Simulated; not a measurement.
# Single-point calculation of C

- system: C (slab, 18 atoms in the cell)
- method: DFT PBE+D3(BJ), scalar-relativistic, plane waves, PAW, no spin polarisation

The structure derives from an entry of the Crystallography Open Database. It belongs to a series of runs on one base structure; here: the slab at its places in the relaxed adsorbed structure.

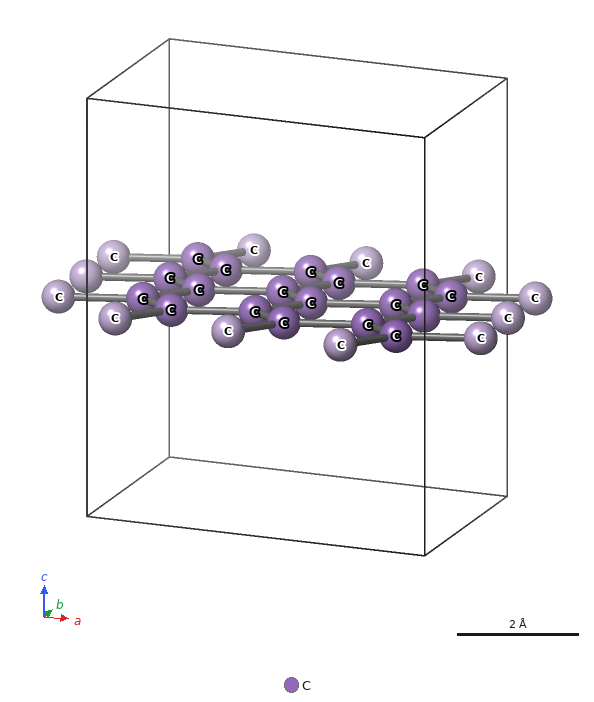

**Figure 1.** The input geometry (ball-and-stick view of the cell of the calculation, with the vacuum cut short, seen slightly off an axis; neighbours outside the cell are drawn fainter). Near neighbours in the crystal (not all of them lie inside the picture): C has 3 C at 1.42 to 1.43 Å.

### Results in brief

```csv
quantity,value
outcome,converged
electrons treated,72
free energy,−4518.4203 eV
"vacuum level above the Fermi level, top face",4.24 eV
"vacuum level above the Fermi level, bottom face",4.24 eV
Fermi energy,−2.441 eV
gap on the k-point mesh,0.07 eV
vacuum level above the Fermi level (upper face),4.24 eV
largest force (length of the vector),0.041 eV/Å
hardware,"2 threads of Arm Neoverse V1, 24 GiB of memory available, shared host"
wall time,16 s (CPU time 32 s)
peak memory,0.95 GiB
```

### Input
```yaml
crystal:
  lattice:
    - [7.3951485247, 0.0, 0.0]
    - [-3.6975742623, 6.4043864871, 0.0]
    - [0.0, 0.0, 20.9919100066]
  atoms:
    - { symbol: C, position: [0.5555555556, 0.4444444444, 0.3810991948] }
    - { symbol: C, position: [0.556341102, 0.7783775239, 0.3812409419] }
    - { symbol: C, position: [0.5560610897, 0.1108570792, 0.3812410062] }
    - { symbol: C, position: [0.8895303385, 0.4449545505, 0.3812975891] }
    - { symbol: C, position: [0.8893278038, 0.7775867016, 0.3810493104] }
    - { symbol: C, position: [0.8887331907, 0.1109672308, 0.3809866276] }
    - { symbol: C, position: [0.2226581287, 0.4441889282, 0.3811740749] }
    - { symbol: C, position: [0.2221132498, 0.7777607509, 0.3812944432] }
    - { symbol: C, position: [0.2227899641, 0.1115459035, 0.3808706619] }
    - { symbol: C, position: [0.4445061151, 0.2223888716, 0.3809962063] }
    - { symbol: C, position: [0.4447735621, 0.5552657303, 0.3812012473] }
    - { symbol: C, position: [0.445282423, 0.8892401671, 0.3813186569] }
    - { symbol: C, position: [0.778083896, 0.2218263222, 0.3812248051] }
    - { symbol: C, position: [0.7786682581, 0.5560347763, 0.3812106424] }
    - { symbol: C, position: [0.7778775805, 0.8890787383, 0.3810126051] }
    - { symbol: C, position: [0.1118010109, 0.2225040865, 0.3809136328] }
    - { symbol: C, position: [0.1111412828, 0.555749554, 0.3813362779] }
    - { symbol: C, position: [0.1112501463, 0.8884584876, 0.3810455709] }
basis:
  ecutwfc: 420
kpoints:
  mp_grid: { grid: [3, 3, 1] }
hamiltonian:
  xc: pbe
  dispersion: d3bj
scf:
  occupations: { method: gaussian, width: 0.05 }
output:
  forces: true
  eigenvalues: true
  write_density: true
  volumetric_format: npy
efield:
  axis: 3
  dipole_correction: true
  ramp_width: 0.04
```

Run as:
```bash
dft run input.yaml --threads 2 --pin off --max-ram 6144MiB --backend cpu --events-out ev --progress --plain --runs-dir out
```

### What the program printed
```
Engine: dft, aarch64-unknown-linux-gnu
Pseudopotentials: kind: paw
Pseudopotential: C, paw, valence charge 4, recommended cutoff 420 eV (normal), C.paw
Functional definition: PBE
  parameter kappa = 0.804
  parameter beta = 0.06672455060314922
  exchange = pbe_x(kappa = kappa, mu = beta*pi^2/3)
  correlation = pbe_c(beta = beta)
Crystal: 18 atoms, lattice volume = 994.206 Å³
Basis set: ecut = 420 eV, 19463 PW (Γ), exchange–correlation on 100×100×288 points (8 copies of the dense FFT grid, shifted against one another)
Bands: 54, of which v1, the nominal top of the filled ones, is band 36 counted from 1 (35 counted from 0)
Symmetry: 1 space group operations
Space group: P1 (ITA 1), of the structure as read, at distance tolerance 1.0e-4 Å
k-points: 5 of 9 (time reversal used)
Non-local potential: C, projectors of the file, l = 0: 2, l = 1: 2, l = 2: 1
PAW form: soft (Blöchl's): semilocal exchange-correlation on the pseudo side does not see the compensation charge
PAW one-centre angular grid: C, 110 points (default); XC on 64 Gauss nodes
Initial density: superposition of atomic densities (neutral atoms: chi_scale 0, normalization atom), corrected by the library's trained network
Initial wavefunctions: pseudopotential atomic-orbital guess
Functional: x = pbe(κ = 0.804, μ = 0.2195149727645171), c = pbe(β = 0.06672455060314922)
SCF iter   1: F=—  HF=-4518.419861 eV  |F-HF|=—  |Δ(HF+E_count)|=         —  Δρ=1.69e-3  dr2=2.55e-2  ethr=1.77e-3  p=-0.000 e·Å  D=-1.89e-6 V/Å  ΔV_dip=0.00 eV  dr2_dipole=1.85e-9  V_vac-E_F(+/−)=4.35/4.35 eV  ⟨swp⟩=18.0  Hψ=2166  notcnv=0  defer=26
efield: sawtooth ramp at fractional position 0.8611 (placed from the atoms, in the widest stretch of the axis that holds none; the zero of the levels goes with the place), width 0.0400; the density the first Hamiltonian is built on has a dipole p = -0.000 e·Å; the dipole correction subtracts the counter field D = -1.89e-6 V/Å, which shifts the + side's vacuum level by +0.00 eV against the − side's; the planar-averaged density in the ramp window peaks in size at 4.6e-6 e/Å³
preconditioner: auto → LDOS  [insulator: Δε(μ)=0.074 eV  Ē_g=13.851 eV  σ=0.050 eV  W_gap=0.71  n_scr=82 (ndim 8)  ℏωp=10.0 eV  f_vac=0.794  D(μ)=5.45/eV (n_scr^D=12)  ε∞_Penn≈1.5  β→1.0]
SCF iter   2: F=—  HF=-4518.419003 eV  |F-HF|=—  |Δ(HF+E_count)|=   8.58e-4  Δρ=3.82e-4  dr2=1.13e-3  ethr=3.54e-5  p=-0.000 e·Å  D=-4.97e-5 V/Å  ΔV_dip=0.00 eV  dr2_dipole=3.59e-8  V_vac-E_F(+/−)=4.25/4.25 eV  ⟨swp⟩=4.0  Hψ=550  notcnv=0  defer=52
SCF iter   3: F=—  HF=-4518.420091 eV  |F-HF|=—  |Δ(HF+E_count)|=   1.09e-3  Δρ=1.65e-4  dr2=4.09e-4  ethr=1.57e-6  p=-0.000 e·Å  D=-7.99e-6 V/Å  ΔV_dip=0.00 eV  dr2_dipole=6.87e-11  V_vac-E_F(+/−)=4.25/4.25 eV  ⟨swp⟩=2.0  Hψ=420  notcnv=0  defer=52
SCF iter   4: F=—  HF=-4518.420055 eV  |F-HF|=—  |Δ(HF+E_count)|=   3.65e-5  Δρ=4.64e-5  dr2=3.82e-5  ethr=5.68e-7  p=-0.000 e·Å  D=-3.32e-6 V/Å  ΔV_dip=0.00 eV  dr2_dipole=4.32e-11  V_vac-E_F(+/−)=4.25/4.25 eV  ⟨swp⟩=2.0  Hψ=351  notcnv=0  defer=52
SCF iter   5: F=—  HF=-4518.420258 eV  |F-HF|=—  |Δ(HF+E_count)|=   2.03e-4  Δρ=1.36e-5  dr2=2.93e-6  ethr=5.30e-8  p=-0.000 e·Å  D=-1.29e-6 V/Å  ΔV_dip=0.00 eV  dr2_dipole=1.11e-12  V_vac-E_F(+/−)=4.24/4.24 eV  ⟨swp⟩=2.0  Hψ=427  notcnv=0  defer=52
SCF iter   6: F=-4518.420268 eV  HF=-4518.420267 eV  |F-HF|=4.49e-7  |Δ(HF+E_count)|=   9.54e-6  Δρ=2.14e-6  dr2=6.36e-8  ethr=1.39e-10  p=-0.000 e·Å  D=-5.89e-7 V/Å  ΔV_dip=0.00 eV  dr2_dipole=6.69e-12  V_vac-E_F(+/−)=4.24/4.24 eV  ⟨swp⟩=25.6  Hψ=2318  notcnv=0
SCF 1 converged in 6 iterations: F = -4518.420268 eV  dr2 = 6.36e-8
  greatest PAW one-centre occupation: 0.673 electrons in one spin orbital (limit 2), on the C atom at site 14 (counted from 0), in its partial waves of l = 0
SCF converged after 6 iterations
Free energy (F): -4518.420268 eV
Harris-Foulkes:  -4518.420267 eV  (|F-HF|=4.49e-7)
Internal energy: -4518.412789 eV  (E = F + TS)
E sigma→0 (E₀):  -4518.416528 eV
Entropy (-TS):   -0.007479 eV (-0.415 meV/atom)
Fermi energy:    -2.441159 eV
Dipole field:    D = 0.000001 V/Å  (p = 0.000005 e·Å, saw-weighted, corrected)
Work function:   Φ+ = 4.2408 eV   Φ− = 4.2408 eV
Levels:          The Fermi level and band energies are counted from a zero that moves with the ramp; work functions are not
--- Per-component energies (eV) ---
  E_band       = -834.766847
  E_kinetic    = 1635.540468
  E_local      = -31178.394169  (includes V_loc(G=0)·N_el)
  E_nonlocal   = 491.363627
  E_hartree    = 14704.064333
  E_xc         = -863.479271
  E_vxc        = -1068.920659  (∫ρ·V_xc dr)
  E_paw        = -1788.196120  (= ΣΔE_a)
  E_vpaw       = -122.469762  (= ΣTr[D̂ρ^β])
  E_aug_tail   = 0.000135  (compensation charges beyond the density's cutoff)
  E_efield     = 0.000000  (sawtooth field / dipole correction)
  E_vefield    = -0.000000  (∫n·V_field dr)
  E_ewald      = 12482.283368
  E_disp       = -1.595160  (pairwise vdW)
  E_smearing   = -0.007479  (= −TS)
  E_closure    = 0.000000  (closes the sum)
  Σ components = -4518.420268   (vs F -4518.420268, Δ=0.00e0)
--- Forces (eV/Å), atoms counted from 1 ---
  atom   1  C     -0.01128486    -0.00987639     0.00356648
  atom   2  C     -0.02083017    -0.03503163    -0.00457934
  atom   3  C     -0.00745502     0.00371525    -0.01541023
  atom   4  C      0.01529100    -0.00234853    -0.00763389
  atom   5  C      0.02037912    -0.01390877     0.00584745
  atom   6  C      0.01713067     0.02745096     0.01333862
  atom   7  C      0.01463816     0.00518656    -0.00203494
  atom   8  C      0.02007980    -0.01294996    -0.00652988
  atom   9  C      0.02048954     0.01435895     0.01545380
  atom  10  C     -0.00708300     0.00250398     0.02046357
  atom  11  C     -0.01504943    -0.02029971    -0.00839438
  atom  12  C     -0.02315408     0.01182882    -0.01099823
  atom  13  C     -0.03462056     0.01029858    -0.00743197
  atom  14  C     -0.01764640    -0.03234250    -0.00803235
  atom  15  C     -0.01592613     0.00027668     0.01050975
  atom  16  C      0.01466983     0.02588999     0.01226321
  atom  17  C      0.00961401    -0.00005620    -0.01228197
  atom  18  C      0.02076177     0.02530397     0.00182191
  max |Σ_I F_I| component: 6.24e-5 eV/Å
--- Band table (eV; the first three rows and the last of 5) ---
  k-point 0: bands = ["-21.9736", "-19.4207", "-19.4133", "-19.3846", "-19.3803", "-19.3736", "-19.3670", "-15.0762", "-15.0739", "-15.0278", "-15.0249", "-13.0292", "-13.0088", "-12.1124", "-12.1114", "-12.0969", "-12.0955", "-12.0526", "-12.0506", "-10.0702", "-8.2766", "-8.2708", "-8.2349", "-8.2309", "-8.2198", "-8.2156", "-7.0951", "-7.0901", "-7.0662", "-7.0635", "-7.0573", "-7.0528", "-5.4933", "-5.4847", "-2.4790", "-2.4752", "-2.4072", "-2.4032", "0.8152", "1.5993", "1.9322", "2.4433", "2.4452", "2.4592", "2.4604", "2.5031", "2.5053", "2.7376", "3.1584", "4.3545", "4.3557", "4.3628", "4.3634", "4.3650"]
  k-point 1: bands = ["-21.6823", "-20.8142", "-19.9705", "-19.9421", "-18.2940", "-18.2683", "-17.4863", "-16.7185", "-16.6980", "-14.8297", "-14.2551", "-14.2323", "-13.3874", "-13.3586", "-11.6126", "-11.5971", "-10.6379", "-10.5905", "-9.7221", "-9.4781", "-9.4712", "-9.1550", "-8.8085", "-8.6955", "-8.6108", "-8.5717", "-7.7101", "-7.6865", "-7.2197", "-6.6047", "-6.0635", "-5.8816", "-5.8627", "-5.2300", "-4.2500", "-4.2375", "-0.7375", "-0.7211", "-0.2210", "0.8663", "0.8950", "1.2114", "2.0007", "2.3385", "2.3988", "3.1405", "3.1984", "3.5576", "3.5606", "3.5838", "3.5858", "3.6986", "3.7356", "4.3424"]
  k-point 2: bands = ["-21.6823", "-20.8142", "-19.9706", "-19.9421", "-18.2941", "-18.2682", "-17.4863", "-16.7185", "-16.6979", "-14.8293", "-14.2552", "-14.2325", "-13.3876", "-13.3588", "-11.6125", "-11.5970", "-10.6385", "-10.5910", "-9.7221", "-9.4776", "-9.4711", "-9.1542", "-8.8092", "-8.6955", "-8.6101", "-8.5711", "-7.7101", "-7.6863", "-7.2206", "-6.6035", "-6.0647", "-5.8816", "-5.8625", "-5.2305", "-4.2500", "-4.2375", "-0.7375", "-0.7212", "-0.2201", "0.8661", "0.8949", "1.2114", "2.0007", "2.3385", "2.3988", "3.1405", "3.1984", "3.5576", "3.5606", "3.5838", "3.5858", "3.6981", "3.7353", "4.3424"]
  k-point 4: bands = ["-21.6823", "-20.8143", "-19.9706", "-19.9418", "-18.2943", "-18.2680", "-17.4861", "-16.7189", "-16.6978", "-14.8316", "-14.2544", "-14.2319", "-13.3867", "-13.3579", "-11.6132", "-11.5975", "-10.6357", "-10.5883", "-9.7220", "-9.4783", "-9.4729", "-9.1580", "-8.8060", "-8.6952", "-8.6131", "-8.5745", "-7.7106", "-7.6866", "-7.2160", "-6.6093", "-6.0586", "-5.8821", "-5.8628", "-5.2280", "-4.2502", "-4.2377", "-0.7369", "-0.7210", "-0.2247", "0.8669", "0.8958", "1.2114", "2.0007", "2.3385", "2.3988", "3.1405", "3.1985", "3.5576", "3.5606", "3.5837", "3.5858", "3.6998", "3.7375", "4.3425"]
```

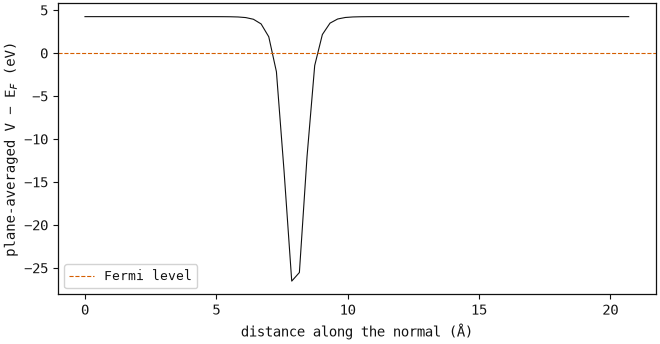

**Figure 2.** Plane average of the electrostatic potential energy of an electron across the cell, from the Fermi level. The vacuum level lies 4.24 eV above the Fermi level.

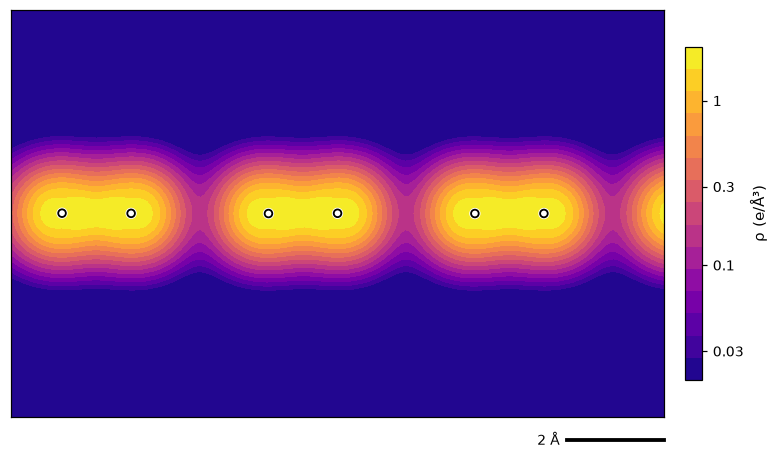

**Figure 3.** Valence pseudo-density on the (110) plane of the calculation cell, a cut from vacuum to vacuum. Circles mark the nuclei in the plane (C). The section cuts through C sites. C–C (1.43 Å): the density is about 2 e/Å³ at the midpoint. The density dies away to nearly zero in the vacuum. The fields are those of the smooth PAW valence density.

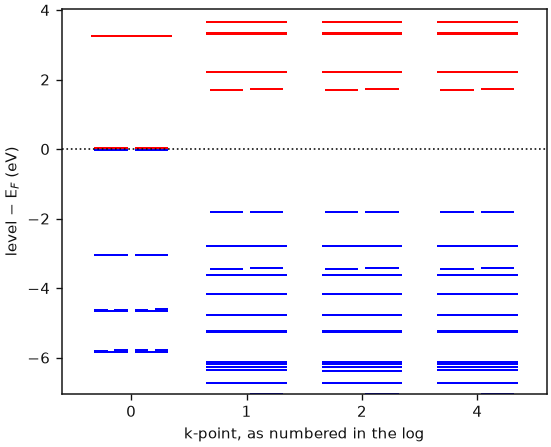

**Figure 4.** Kohn–Sham levels near the Fermi level (dotted) at the few k-points that the log prints; levels within 0.02 eV of each other stand side by side. Among these points the highest filled and lowest empty levels are 0.07 eV apart, which is the gap on the mesh.
